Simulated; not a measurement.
**Single-point calculation, with input and output: Sr2NbInO6**

The run: single-point calculation of Sr2NbInO6 (Fm-3m, 10 atoms in the cell). Method and program: DFT PBE, scalar-relativistic, plane waves, PAW, no spin polarisation.

The structure derives from a Materials Project entry. Figures and captions count atoms from 1; the log counts them from 0 in places.

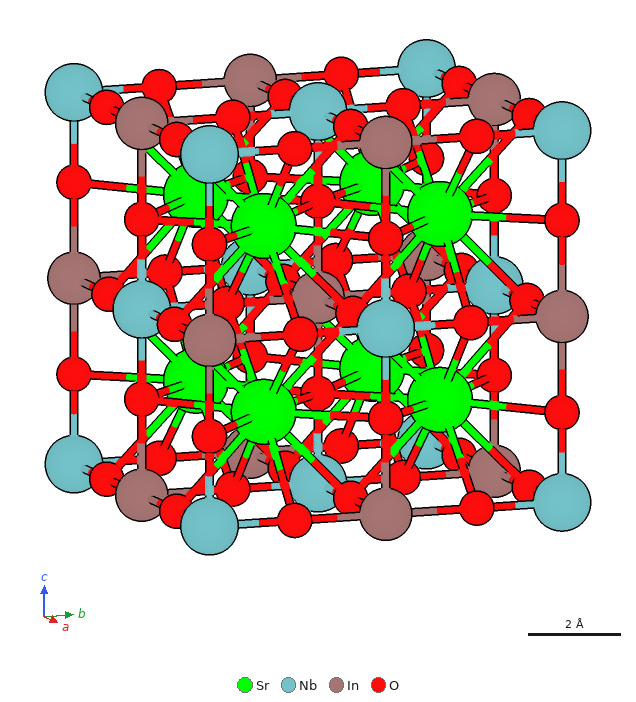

Figure 1. The structure (ball-and-stick view of the cell 4 times as large as that of the calculation, set on its symmetry axes, seen slightly off an axis).

### Input
```yaml
crystal:
  lattice:
    - [0.0, 4.139319, 4.139319]
    - [4.139319, 0.0, 4.139319]
    - [4.139319, 4.139319, 0.0]
  atoms:
    - { symbol: Sr, position: [0.75, 0.75, 0.75] }
    - { symbol: Sr, position: [0.25, 0.25, 0.25] }
    - { symbol: Nb, position: [0.0, 0.0, 0.0] }
    - { symbol: In, position: [0.5, 0.5, 0.5] }
    - { symbol: O, position: [0.241707, 0.758293, 0.758293] }
    - { symbol: O, position: [0.758293, 0.241707, 0.241707] }
    - { symbol: O, position: [0.758293, 0.758293, 0.241707] }
    - { symbol: O, position: [0.241707, 0.241707, 0.758293] }
    - { symbol: O, position: [0.758293, 0.241707, 0.758293] }
    - { symbol: O, position: [0.241707, 0.758293, 0.241707] }
basis:
  ecutwfc: 420
  fft_grid_basis: typed
kpoints:
  mp_grid: { grid: [6, 6, 6] }
hamiltonian:
  xc: pbe
  pseudopotentials: { kind: paw }
scf:
  occupations: { method: gaussian, width: 0.05 }
output:
  forces: true
  stress: true
  eigenvalues: true
  bader: true
  write_density: true
  volumetric_format: npy
  elf: true
```

Hardware: 2 threads of Arm Neoverse N1, 98 GiB of memory available, shared host.

Launched with:
```bash
dft run input.yaml --threads 2 --pin off --max-ram 4096MiB --backend cpu --events-out ev --progress --plain --runs-dir out
```

### What the program printed
```
Engine: dft, aarch64-unknown-linux-gnu
Pseudopotentials: kind: paw
Pseudopotential: Sr, paw, valence charge 10, recommended cutoff 420 eV (normal), Sr.paw
Pseudopotential: Nb, paw, valence charge 13, recommended cutoff 420 eV (normal), Nb.paw
Pseudopotential: In, paw, valence charge 13, recommended cutoff 420 eV (normal), In.paw
Pseudopotential: O, paw, valence charge 6, recommended cutoff 420 eV (normal), O.paw
Functional definition: PBE
  parameter kappa = 0.804
  parameter beta = 0.06672455060314922
  exchange = pbe_x(kappa = kappa, mu = beta*pi^2/3)
  correlation = pbe_c(beta = beta)
Crystal: 10 atoms, lattice volume = 141.846 Å³
Basis set: ecut = 420 eV, 2733 PW (Γ), exchange–correlation on 80×80×80 points (8 copies of the dense FFT grid, shifted against one another)
Bands: 51, of which v1, the nominal top of the filled ones, is band 41 counted from 1 (40 counted from 0)
Symmetry: 48 space group operations
Space group: Fm-3m (ITA 225), of the structure as read, at distance tolerance 5.2e-5 Å
k-points: 16 of 216
Non-local potential: Sr, projectors of the file, l = 0: 3, l = 1: 2, l = 2: 2
Non-local potential: Nb, projectors of the file, l = 0: 3, l = 1: 2, l = 2: 2, l = 3: 1
Non-local potential: In, projectors of the file, l = 0: 2, l = 1: 2, l = 2: 2, l = 3: 2
Non-local potential: O, projectors of the file, l = 0: 2, l = 1: 2, l = 2: 1
PAW form: soft (Blöchl's): semilocal exchange-correlation on the pseudo side does not see the compensation charge
PAW one-centre angular grid: Sr, 110 points (default); XC on 64 Gauss nodes
PAW one-centre angular grid: Nb, 590 points (default); XC on 64 Gauss nodes
PAW one-centre angular grid: In, 590 points (default); XC on 64 Gauss nodes
PAW one-centre angular grid: O, 110 points (default); XC on 64 Gauss nodes
Initial density: superposition of atomic densities (neutral atoms: chi_scale 0, normalization atom), corrected by the library's trained network
Initial wavefunctions: pseudopotential atomic-orbital guess
Functional: x = pbe(κ = 0.804, μ = 0.2195149727645171), c = pbe(β = 0.06672455060314922)
SCF iter   1: F=—  HF=-20653.936178 eV  |F-HF|=—  |Δ(HF+E_count)|=         —  Δρ=1.01e-3  dr2=2.82e-3  ethr=1.77e-3  ⟨swp⟩=10.9  Hψ=4115  notcnv=0  defer=3
preconditioner: auto → Resta (q_TF=auto, 2.490 Å⁻¹)  ε∞=4.5  [insulator: Δε(μ)=3.499 eV  Ē_g=14.000 eV  σ=0.050 eV  W_gap=1.00  n_scr=26 (ndim 8)  ℏωp=26.1 eV  f_vac=0.004  D(μ)=0.00/eV (n_scr^D=0)  ε∞_Penn≈4.5]
SCF iter   2: F=—  HF=-20653.943963 eV  |F-HF|=—  |Δ(HF+E_count)|=   7.78e-3  Δρ=7.17e-4  dr2=6.88e-4  ethr=3.44e-6  ⟨swp⟩=2.9  Hψ=1895  notcnv=0  defer=11
SCF iter   3: F=—  HF=-20653.944093 eV  |F-HF|=—  |Δ(HF+E_count)|=   1.31e-4  Δρ=2.38e-4  dr2=7.07e-5  ethr=8.39e-7  ⟨swp⟩=2.0  Hψ=1075  notcnv=0  defer=11
SCF iter   4: F=—  HF=-20653.944137 eV  |F-HF|=—  |Δ(HF+E_count)|=   4.38e-5  Δρ=7.64e-5  dr2=4.84e-6  ethr=8.63e-8  ⟨swp⟩=2.1  Hψ=988  notcnv=0  defer=11
SCF iter   5: F=—  HF=-20653.944140 eV  |F-HF|=—  |Δ(HF+E_count)|=   3.15e-6  Δρ=9.46e-6  dr2=1.63e-7  ethr=5.90e-9  ⟨swp⟩=2.0  Hψ=1123  notcnv=0  defer=11
SCF iter   6: F=-20653.944140 eV  HF=-20653.944140 eV  |F-HF|=6.48e-10  |Δ(HF+E_count)|=   9.64e-8  Δρ=2.56e-6  dr2=1.47e-8  ethr=1.22e-10  ⟨swp⟩=12.1  Hψ=3865  notcnv=0
SCF 1 converged in 6 iterations: F = -20653.944140 eV  dr2 = 1.47e-8
  greatest PAW one-centre occupation: 0.999 electrons in one spin orbital (limit 2), on the Nb atom at site 2 (counted from 0), in its partial waves of l = 0
```

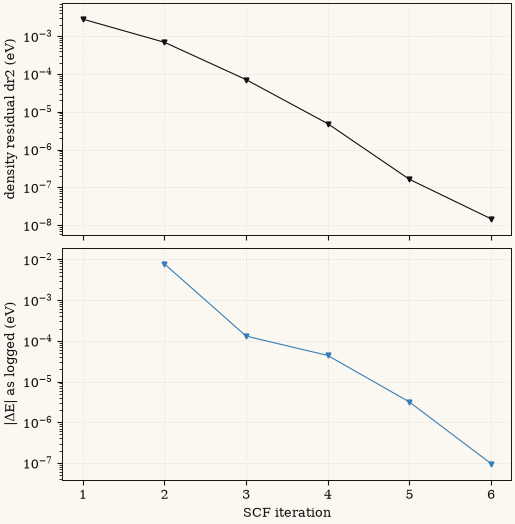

Figure 2. Convergence of the self-consistent field: density residual dr2 and size of the energy change against the SCF iteration. The residual falls at every step.

```
SCF converged after 6 iterations
Free energy (F): -20653.944140 eV
Harris-Foulkes:  -20653.944140 eV  (|F-HF|=6.48e-10)
Internal energy: -20653.944140 eV  (E = F + TS)
E sigma→0 (E₀):  -20653.944140 eV
Fermi energy:    10.529067 eV
--- Per-component energies (eV) ---
  E_band       = -284.307921
  E_kinetic    = 2178.315512
  E_local      = -5276.548535  (includes V_loc(G=0)·N_el)
  E_nonlocal   = 1176.448423
  E_hartree    = 1776.815540
  E_xc         = -1181.152701
  E_vxc        = -1202.831559  (∫ρ·V_xc dr)
  E_paw        = -13570.112135  (= ΣΔE_a)
  E_vpaw       = -713.331752  (= ΣTr[D̂ρ^β])
  E_aug_tail   = 0.014601  (compensation charges beyond the density's cutoff)
  E_ewald      = -5757.724846
  E_smearing   = -0.000000  (= −TS)
  E_closure    = 0.000000  (closes the sum)
  Σ components = -20653.944140   (vs F -20653.944140, Δ=0.00e0)
--- Forces (eV/Å), atoms counted from 1 ---
  atom   1  Sr    -0.00000000     0.00000000    -0.00000000
  atom   2  Sr     0.00000000    -0.00000000     0.00000000
  atom   3  Nb     0.00000000     0.00000000     0.00000000
  atom   4  In     0.00000000    -0.00000000    -0.00000000
  atom   5  O      0.45190023     0.00000000     0.00000000
  atom   6  O     -0.45190023    -0.00000000     0.00000000
  atom   7  O     -0.00000000    -0.00000000     0.45190023
  atom   8  O      0.00000000    -0.00000000    -0.45190023
  atom   9  O     -0.00000000     0.45190023    -0.00000000
  atom  10  O      0.00000000    -0.45190023    -0.00000000
  max |Σ_I F_I| component: 1.11e-16 eV/Å
--- Stress (GPa, compression-positive) ---
       -2.190613       0.000000      -0.000000
        0.000000      -2.190613       0.000000
       -0.000000       0.000000      -2.190613
  P = ⅓ Tr σ = -2.1906 GPa (-21.906 kbar)
--- Band table (eV; the first three rows and the last of 16) ---
  k-point 0: bands = ["-45.8792", "-24.6148", "-24.5896", "-22.0368", "-22.0368", "-22.0368", "-8.2866", "-7.7634", "-7.7634", "-7.0898", "-7.0898", "-7.0898", "-6.7042", "-6.7042", "-6.7042", "-6.5621", "-6.5621", "-6.5621", "-3.3010", "-3.3010", "-3.3010", "-3.0676", "-3.0676", "3.0865", "5.4691", "5.4691", "5.4691", "5.8351", "5.8351", "5.8351", "5.9932", "5.9932", "7.7706", "7.7706", "7.7706", "8.1140", "8.1140", "8.1140", "8.7659", "8.7659", "8.7659", "12.3173", "12.3173", "12.3173", "12.9348", "13.8801", "13.8801", "14.7684", "14.7684", "14.7684", "16.0935"]
  k-point 1: bands = ["-45.8792", "-24.6132", "-24.5912", "-22.0369", "-22.0369", "-22.0367", "-8.2734", "-7.7492", "-7.7492", "-7.3287", "-7.1868", "-7.1868", "-6.6393", "-6.6393", "-6.5476", "-6.5476", "-6.5198", "-6.4942", "-3.3052", "-3.3020", "-3.3020", "-3.0212", "-3.0212", "3.2718", "5.2061", "5.2061", "5.3166", "5.5095", "5.5095", "5.7523", "6.6045", "6.6045", "7.5978", "7.5978", "7.7275", "7.8279", "8.1868", "8.1868", "8.6097", "8.6097", "8.6957", "12.3415", "12.4021", "12.4021", "13.3705", "14.1615", "14.1615", "14.9691", "14.9909", "14.9909", "16.2764"]
  k-point 2: bands = ["-45.8792", "-24.6087", "-24.5958", "-22.0369", "-22.0369", "-22.0363", "-8.2067", "-7.7051", "-7.7051", "-7.6730", "-7.3529", "-7.3529", "-6.5519", "-6.5519", "-6.5192", "-6.5192", "-6.3626", "-6.3181", "-3.3138", "-3.3039", "-3.3039", "-2.9269", "-2.9269", "3.7456", "4.6984", "4.6984", "4.9240", "5.5755", "5.5755", "5.6781", "6.9552", "7.0374", "7.0374", "7.3467", "7.3467", "7.9836", "8.2475", "8.2475", "8.4020", "8.4020", "8.5133", "12.3722", "12.5122", "12.5122", "14.2573", "14.8642", "14.8642", "15.2493", "15.4284", "15.4284", "16.4662"]
  k-point 15: bands = ["-45.8792", "-24.6046", "-24.5998", "-22.0373", "-22.0367", "-22.0357", "-8.3548", "-8.0788", "-7.6989", "-7.5268", "-7.4519", "-7.2560", "-6.5360", "-6.5212", "-6.4173", "-6.2449", "-6.2270", "-6.2052", "-3.3182", "-3.3111", "-3.3079", "-3.0907", "-2.9749", "3.0501", "4.8393", "5.0271", "5.4045", "5.8657", "6.1092", "6.4534", "6.4933", "6.7810", "6.8816", "7.1365", "7.3027", "7.3767", "7.6866", "7.7311", "7.8341", "8.0760", "8.5212", "12.4330", "12.8201", "13.0768", "13.4179", "15.5715", "15.6543", "15.9858", "16.0022", "16.2942", "16.4879"]
--- Bader charges: 10 sites ---
  site symbol  charge [e]  shift [e]
     0     Sr      1.6231     0.0000
     1     Sr      1.6231     0.0000
     2     Nb      2.7290     0.0029
     3     In      1.8928     0.0024
     4      O     -1.3113     0.0009
     5      O     -1.3113     0.0009
     6      O     -1.3113     0.0009
     7      O     -1.3113     0.0009
     8      O     -1.3113     0.0009
     9      O     -1.3113     0.0009
  estimated error of the sums over rays = 7.7e-4 e
```

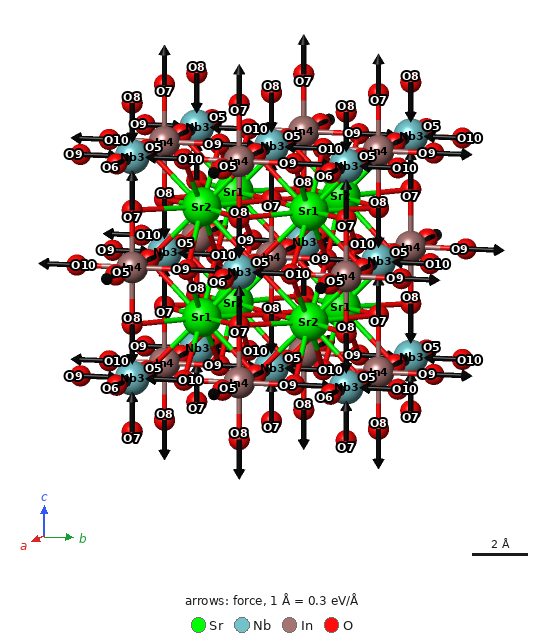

Figure 3. Forces on the atoms as black arrows (ball-and-stick view of the cell 4 times as large as that of the calculation, set on its symmetry axes, seen slightly off an axis; bonded neighbours outside the cell are drawn too; atoms are numbered from 1 in the order of the input). The largest act on all 6 O atoms (0.45 eV/Å). The geometry is not a stationary point of this energy.

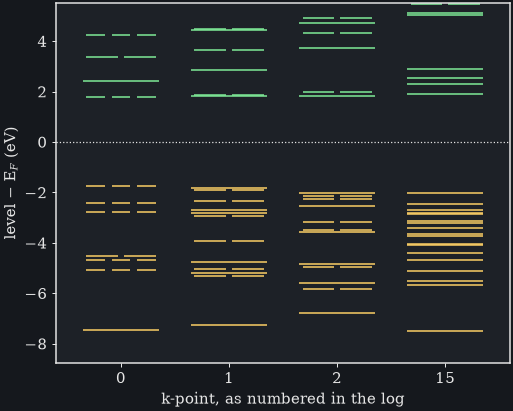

Figure 4. Kohn–Sham levels near the Fermi level (dotted) at the few k-points that the log prints; levels within 0.02 eV of each other stand side by side. Among these points the highest filled and lowest empty levels are 3.55 eV apart; the gap on the full mesh, 3.53 eV, has an edge at a point that isn't printed.

### Results in brief

| quantity | value |
| --- | --- |
| outcome | converged |
| space group (tolerance 0.01 Å) | Fm-3m (225) |
| electrons treated | 82 |
| free energy | −20653.9441 eV |
| Fermi energy | 10.529 eV |
| gap on the k-point mesh | 3.53 eV |
| pressure | −2.19 GPa |
| largest force (length of the vector) | 0.452 eV/Å |
| wall time | 56 s (CPU time 1.8 min) |
| peak memory | 0.48 GiB |
